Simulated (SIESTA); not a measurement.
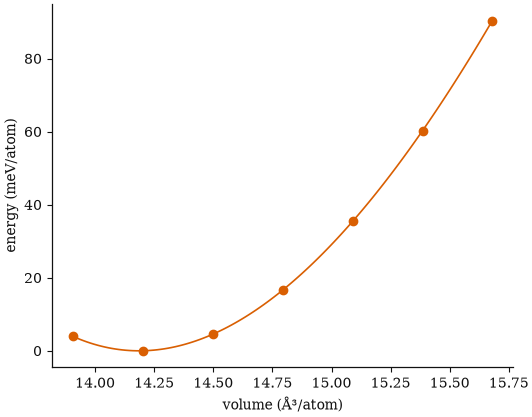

The plot gives the computed energy against volume for HfN, space group F-43m (No. 216).

Starting cell:
```xyz
2
Lattice="0.0000 2.4548 2.4548 2.4548 0.0000 2.4548 2.4548 2.4548 0.0000" Properties=species:S:1:pos:R:3 pbc="T T T"
Hf    0.0000    0.0000    0.0000
N     1.2274    1.2274    1.2274
```

How it was computed, with SIESTA 5.4.2: DFT in numerical atomic orbitals with pseudopotentials, no spin polarisation; energies at scaled volumes of the given cell, shape and fractions fixed, counted from the fit's minimum, third-order Birch-Murnaghan fit. Level: LDA.

- k mesh: 9×9×9
- occupations: Fermi–Dirac
- smearing width: 0.05 eV
- potentials: PseudoDojo 0.4 standard, converted to PSML, two zetas on semicore shells
- program settings: basis DZP, mesh cutoff 800 Ry

From this curve and the settings, what does the calculation give for the pressure at the same points?

The pressure falls from 4.55 GPa at volume 13.91 Å³/atom to −17.70 GPa at 15.68 Å³/atom, and changes sign near 14.19 Å³/atom.

```
volume (Å³/atom)  pressure (GPa)
           13.91            4.55
           14.20           -0.18
           14.50           -4.54
           14.79           -8.42
           15.09          -11.88
           15.38          -14.92
           15.68          -17.70
```

Limits of the calculation: mulliken charges mean little with such far-reaching orbitals; short basis over semicore shells.

A run of the LDA equation of state behind this (2 atoms in its input) took 4.4 min (wall time) on one thread of Intel Xeon 6975P-C (Granite Rapids). The host was shared with other jobs, which can slow a run.
